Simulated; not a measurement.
**Energy of Nb₂O₅ along a strain of the cell**

System: Nb₂O₅ (C2/m, 7 atoms in the cell).
Method: DFT r2SCAN, scalar-relativistic, plane waves, PAW, no spin polarisation.

The 6 runs differ only in the geometry, by a strain of the cell at fixed fractional positions. Against run 4, the strain is εxx = −0.03 η, εxz = η and εzz = −0.03 η. The structure derives from a Materials Project entry.

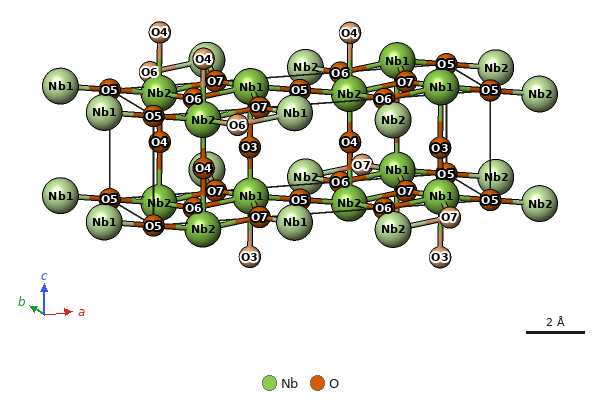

Figure 1. The structure of run 4 (ball-and-stick view of the cell 2 times as large as that of the calculation, set on its symmetry axes, seen slightly off an axis; neighbours outside the cell are drawn fainter; atoms are numbered from 1 in the order of the input). An atom can appear more than once, as a periodic image.

**Input of run 4**
```yaml
crystal:
  lattice:
    - [6.4476620833, -1.9119285147, 0.1688769401]
    - [6.4476620833, 1.9119285147, 0.1688769401]
    - [0.0459719396, 0.0, 3.9810369111]
  atoms:
    - { symbol: Nb, position: [0.8536457126, 0.8536457126, 0.9334866528] }
    - { symbol: Nb, position: [0.1463542874, 0.1463542874, 0.0665133472] }
    - { symbol: O, position: [0.8512102728, 0.8512102728, 0.487944793] }
    - { symbol: O, position: [0.1487897272, 0.1487897272, 0.512055207] }
    - { symbol: O, position: [0.0, 0.0, 0.0] }
    - { symbol: O, position: [0.6847908524, 0.6847908524, 0.0039708314] }
    - { symbol: O, position: [0.3152091476, 0.3152091476, 0.9960291686] }
basis:
  ecutwfc: 500
kpoints:
  mp_grid: { grid: [6, 6, 6] }
hamiltonian:
  xc: r2scan
scf:
  occupations: { method: gaussian, width: 0.05 }
output:
  forces: true
  stress: true
  eigenvalues: true
```

Command:
```bash
dft run input.yaml --threads 2 --pin off --max-ram 5120MiB --backend cpu --events-out ev --progress --plain --runs-dir out
```

Lattice vectors (Å) and fractional positions of run 4:
```
   6.447662   -1.911929    0.168877
   6.447662    1.911929    0.168877
   0.045972    0.000000    3.981037
Nb  0.853646  0.853646  0.933487
Nb  0.146354  0.146354  0.066513
O   0.851210  0.851210  0.487945
O   0.148790  0.148790  0.512055
O   0.000000  0.000000  0.000000
O   0.684791  0.684791  0.003971
O   0.315209  0.315209  0.996029
```

Run 5 differs from it as follows:
```diff
-    - [6.4476620833, -1.9119285147, 0.1688769401]
-    - [6.4476620833, 1.9119285147, 0.1688769401]
-    - [0.0459719396, 0.0, 3.9810369111]
+    - [6.4478062744, -1.9119285147, 0.2897669994]
+    - [6.4478062744, 1.9119285147, 0.2897669994]
+    - [0.1206415008, 0.0, 3.980032146]
```

**Results, with one run withheld**

```csv
run,strain parameter η (%),"free energy per atom, from the lowest run given (meV)",pressure (GPa),gap on the mesh (eV)
1,−7.5047,24.98,0.35,2.64
2,−6.2539,13.28,0.27,2.67
3,−1.2508,0.00,−0.10,2.74
4,0.0000,5.06,−0.19,2.73
5,1.8762,?,?,?
6,2.5016,25.58,−0.38,2.66
```

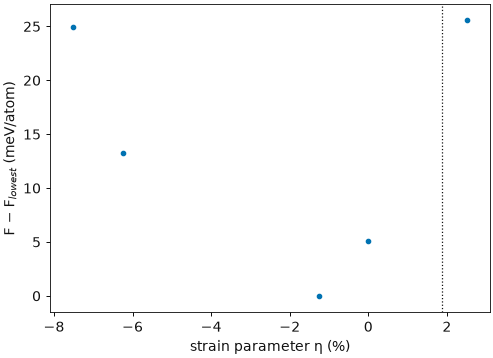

Figure 2. Free energy per atom of the runs given; the dotted line marks run 5.

What should run 5 give?

A cubic polynomial in the coordinate, fitted to the 5 runs given, misses them by at most 0.03 meV per atom. With x = η + 2.5016, it reads F = −1.745 + 0.021028 x + 1.0794 x² + 0.0015588 x³ (meV per atom). At run 5 it gives 19.16 meV per atom, and the run itself gives 19.12. The fit has its minimum at η = −2.5113 %. The gap on the mesh lies between 2.64 eV (run 1) and 2.74 eV (run 3); run 5 has 2.69 eV. These are gaps of this functional on this mesh, which can miss the band edges; they aren't the measured gap.

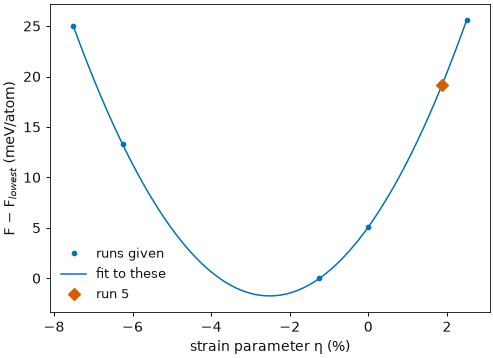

Figure 3. The fit and the withheld run.

**Output, shortened to warnings, some set-up lines, iterations and results (run 5)**
```
Basis set: ecut = 500 eV, 2465 PW (Γ), exchange–correlation on 200×200×120 points (64 copies of the dense FFT grid, shifted against one another)
Symmetry: 4 space group operations
k-points: 68 of 216
Initial density: superposition of atomic densities (neutral atoms: chi_scale 0, normalization atom), corrected by the library's trained network
[...]
SCF iter   1: F=—  HF=-11977.203818 eV  |F-HF|=—  |Δ(HF+E_count)|=         —  Δρ=1.67e-2  dr2=3.70e-1  dr2_τ=5.21e-1  ethr=1.77e-3  ⟨swp⟩=6.1  Hψ=9602  notcnv=0
SCF iter   2: F=—  HF=-11977.195323 eV  |F-HF|=—  |Δ(HF+E_count)|=   8.50e-3  Δρ=8.35e-3  dr2=2.74e-2  dr2_τ=2.35e-2  ethr=6.60e-4  ⟨swp⟩=2.6  Hψ=4521  notcnv=0  defer=87
SCF iter   3: F=—  HF=-11977.192415 eV  |F-HF|=—  |Δ(HF+E_count)|=   2.91e-3  Δρ=3.25e-3  dr2=6.76e-3  dr2_τ=6.38e-4  ethr=4.89e-5  ⟨swp⟩=2.0  Hψ=3916  notcnv=0  defer=19
SCF iter   4: F=—  HF=-11977.192089 eV  |F-HF|=—  |Δ(HF+E_count)|=   3.26e-4  Δρ=1.40e-3  dr2=1.28e-3  dr2_τ=1.60e-4  ethr=1.21e-5  ⟨swp⟩=2.6  Hψ=4125  notcnv=0  defer=19
SCF iter   5: F=—  HF=-11977.192045 eV  |F-HF|=—  |Δ(HF+E_count)|=   4.39e-5  Δρ=3.30e-4  dr2=8.98e-5  dr2_τ=1.34e-5  ethr=2.29e-6  ⟨swp⟩=2.0  Hψ=3326  notcnv=0  defer=19
SCF iter   6: F=—  HF=-11977.192227 eV  |F-HF|=—  |Δ(HF+E_count)|=   1.81e-4  Δρ=9.73e-5  dr2=1.40e-5  dr2_τ=1.17e-6  ethr=1.60e-7  ⟨swp⟩=2.8  Hψ=4223  notcnv=0  defer=19
SCF iter   7: F=—  HF=-11977.192230 eV  |F-HF|=—  |Δ(HF+E_count)|=   3.39e-6  Δρ=6.20e-5  dr2=3.83e-6  dr2_τ=4.57e-7  ethr=2.50e-8  ⟨swp⟩=2.0  Hψ=3458  notcnv=0  defer=19
SCF iter   8: F=—  HF=-11977.192230 eV  |F-HF|=—  |Δ(HF+E_count)|=   1.82e-7  Δρ=1.66e-5  dr2=3.49e-7  dr2_τ=4.15e-8  ethr=6.84e-9  ⟨swp⟩=2.0  Hψ=3459  notcnv=0  defer=19
SCF iter   9: F=-11977.192231 eV  HF=-11977.192231 eV  |F-HF|=4.61e-8  |Δ(HF+E_count)|=   1.85e-7  Δρ=3.70e-6  dr2=2.21e-8  dr2_τ=1.31e-9  ethr=1.79e-10  ⟨swp⟩=5.0  Hψ=7983  …
SCF 1 converged in 9 iterations: F = -11977.192231 eV  dr2 = 2.21e-8
SCF converged after 9 iterations
Free energy (F): -11977.192231 eV
Harris-Foulkes:  -11977.192231 eV  (|F-HF|=4.61e-8)
Internal energy: -11977.192231 eV  (E = F + TS)
E sigma→0 (E₀):  -11977.192231 eV
Fermi energy:    7.401517 eV
--- Per-component energies (eV) ---
  E_band       = -531.708597
  E_kinetic    = 1664.875966
  E_local      = -4716.984060  (includes V_loc(G=0)·N_el)
  E_nonlocal   = 464.722233
  E_hartree    = 1694.284543
  E_xc         = -705.620302
  E_vxc        = -1000.771021  (∫ρ·V_xc dr)
  E_paw        = -6976.653244  (= ΣΔE_a)
  E_vpaw       = -396.049101  (= ΣTr[D̂ρ^β])
  E_aug_tail   = 0.005178  (compensation charges beyond the density's cutoff)
  E_vtau       = 63.918048  (kinetic-family band-sum trace: ∫τ·v_τ [+ j·A + Jᵃ·Aᵃ] dr)
  E_ewald      = -3401.277980
  E_core_change = -0.544566  (= ΣΔE_core)
  E_smearing   = -0.000000  (= −TS)
  E_closure    = -0.000000  (closes the sum)
  Σ components = -11977.192231   (vs F -11977.192231, Δ=0.00e0)
--- Forces (eV/Å), atoms counted from 1 ---
  atom   1  Nb     0.71487840    -0.00000000     0.02623790
  atom   2  Nb    -0.71487840     0.00000000    -0.02623790
  atom   3  O      0.04192478    -0.00000000     0.13050606
  atom   4  O     -0.04192478     0.00000000    -0.13050606
  atom   5  O      0.00000000     0.00000000    -0.00000000
  atom   6  O      0.04086893    -0.00000000     0.05372212
  atom   7  O     -0.04086893     0.00000000    -0.05372212
  max |Σ_I F_I| component: 6.94e-18 eV/Å
--- Stress (GPa, compression-positive) ---
       -2.192697       0.000000      -5.549520
        0.000000       1.658908       0.000000
       -5.549520       0.000000      -0.468019
  P = ⅓ Tr σ = -0.3339 GPa (-3.339 kbar)
```

Cost: 6 timed runs behind this (r2SCAN single point; inputs of 7 atoms) needed 14 to 16 s of wall time each (median 14 s), on 2 threads of Intel Xeon Platinum 8259CL (Skylake/Cascade Lake). The hosts were shared with other jobs. The program was a development build.
